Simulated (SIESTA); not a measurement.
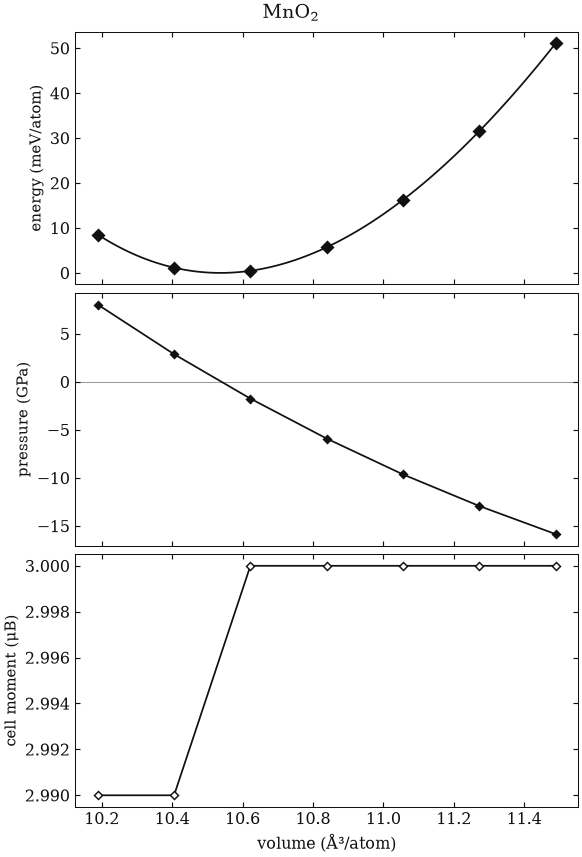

Plotted: energy, pressure and cell moment against volume for MnO₂, space group P-3m1 (No. 164).

Cell as given: a = 2.857 Å, b = 2.857 Å, c = 4.601 Å, α = 90.00°, β = 90.00°, γ = 120.00°; 3 atoms.

Computed with SIESTA 5.4.2: DFT in numerical atomic orbitals with pseudopotentials, collinear spins; energies at scaled volumes of the given cell, shape and fractions fixed, counted from the fit's minimum, third-order Birch-Murnaghan fit. Level: LDA, collinear spin.

```
         setting                                                                     value
          k mesh                                                                     8×8×4
     occupations                                                               Fermi–Dirac
  smearing width                                                                   0.05 eV
      potentials  PseudoDojo 0.4 standard, converted to PSML, two zetas on semicore shells
program settings                                             basis DZP, mesh cutoff 800 Ry
```

Give the fitted equation-of-state parameters.

A third-order Birch–Murnaghan fit gives V0 = 10.54 Å³/atom, B0 = 223 GPa and B′ = 4.5.

What does the pressure do across the range?

It falls from 8.04 GPa at volume 10.19 Å³/atom to −15.84 GPa at 11.49 Å³/atom, and changes sign near 10.54 Å³/atom.

Keep in mind: mulliken charges mean little with such far-reaching orbitals; short basis over semicore shells; the atomic fractions, and in a volume scan the shape, are frozen while scaling, which makes layered, chain and framework solids too stiff.

A run of the LDA equation of state behind this (3 atoms in its input) took 23 min of wall time on one thread of Intel Xeon at 2.5 GHz (Skylake/Cascade Lake). The host was shared with other jobs, which can slow a run.
